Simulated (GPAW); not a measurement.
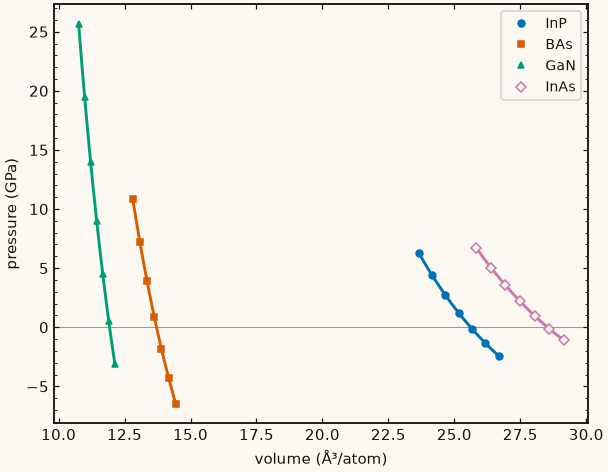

Plotted: pressure against volume, with one curve for each compound, for BAs, GaN, InAs and InP (all in space group F-43m (No. 216)).

Calculation (GPAW 26.7.0): PAW DFT in plane waves, on a grid or in atomic orbitals, no spin polarisation; energies at scaled volumes of the given cell, shape and fractions fixed, counted from the fit's minimum, third-order Birch-Murnaghan fit. Level: PBEint.

occupations Fermi–Dirac; smearing width 0.05 eV; potentials PAW data sets made by gpaw setup for the functional.

Settings that differ: InP: wave cutoff 600 eV, k mesh 6×6×6; BAs: wave cutoff 800 eV, k mesh 8×8×8; GaN: wave cutoff 800 eV, k mesh 10×10×10; InAs: wave cutoff 600 eV, k mesh 6×6×6.

Tabulate the plotted points.

InP:
| volume (Å³/atom) | pressure (GPa) |
| --- | --- |
| 23.66 | 6.27 |
| 24.16 | 4.39 |
| 24.66 | 2.71 |
| 25.17 | 1.21 |
| 25.67 | −0.13 |
| 26.17 | −1.34 |
| 26.68 | −2.41 |

BAs:
| volume (Å³/atom) | pressure (GPa) |
| --- | --- |
| 12.81 | 10.89 |
| 13.08 | 7.21 |
| 13.35 | 3.89 |
| 13.63 | 0.88 |
| 13.90 | −1.83 |
| 14.17 | −4.28 |
| 14.44 | −6.49 |

GaN:
| volume (Å³/atom) | pressure (GPa) |
| --- | --- |
| 10.76 | 25.69 |
| 10.99 | 19.51 |
| 11.21 | 13.95 |
| 11.44 | 8.98 |
| 11.67 | 4.51 |
| 11.90 | 0.51 |
| 12.13 | −3.08 |

InAs:
| volume (Å³/atom) | pressure (GPa) |
| --- | --- |
| 25.84 | 6.69 |
| 26.39 | 5.04 |
| 26.94 | 3.55 |
| 27.49 | 2.20 |
| 28.04 | 0.98 |
| 28.59 | −0.11 |
| 29.14 | −1.08 |

Time and hardware: 4 timed runs behind this (PBEint equation of state; inputs of 2 atoms) needed 54 s to 1.8 min of wall time each, on one thread of Arm Neoverse V1 or Arm Neoverse V2. The hosts were shared with other jobs, which can slow a run.
